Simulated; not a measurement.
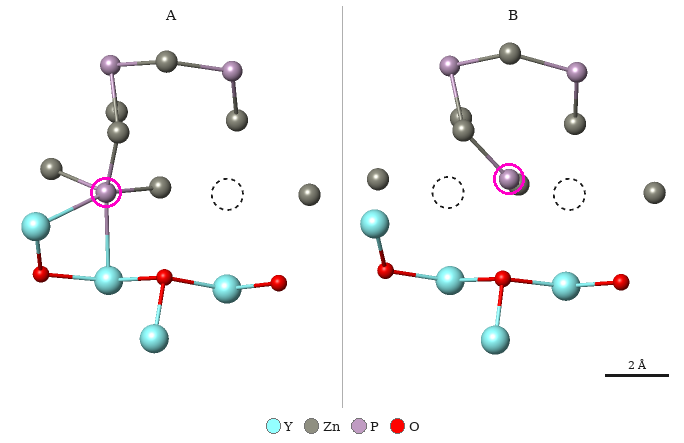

A vacancy jump of phosphorus in YZnPO (R-3m phase), in a cell of charge +3 (on a uniform background) with 23 atoms, whose images lie 6.7 Å apart. One frame is the relaxed vacancy; in the other the neighbouring P atom (ringed) was set half-way along its jump of 3.90 Å and all atoms were relaxed in the symmetry of that start. Dashed circles mark empty sites. A ball-and-stick model of the slice 3.8 Å thick through the jump, out to 5.1 Å from its middle, seen across the jump.

These are results of DFT PBE, scalar-relativistic, plane waves, PAW, not measurements. (plane-wave cutoff 420 eV; k-point mesh 4 × 4 × 2; occupations gaussian; smearing width 0.05 eV; no spin polarisation; atoms relaxed in a fixed cell; force threshold 0.02 eV/Å).

What does the half-way point cost?

Frame B is the half-way start after relaxation. It lies 2.71 eV above the relaxed vacancy. The atom stays half-way, bowed 0.40 Å off the straight line. The symmetry of the start was kept and can hold it there, so for a path with one hump at the middle this is the barrier or an upper bound to it. There it has 3 Zn as nearest neighbours, the closest at 2.19 Å. The gap on the mesh is 0.80 eV with the relaxed vacancy and 0.14 eV half-way.

Limits of the set-up: the periodic images lie only 6.7 Å apart, so the values are limited by the cell's size; the cell is charged, on a uniform background, and energies carry no finite-size correction.

Of two of the runs behind this (PBE relaxation; inputs of 23 atoms), the shorter needed 4.4 min of wall time and the longer 5.9 min, on 4 threads of Arm Neoverse V1. Launch command: `dft run input.yaml --threads 4 --pin off --max-ram 9216MiB --backend cpu --events-out ev --progress --plain --runs-dir out`. The hosts were shared, and the program was a development build.
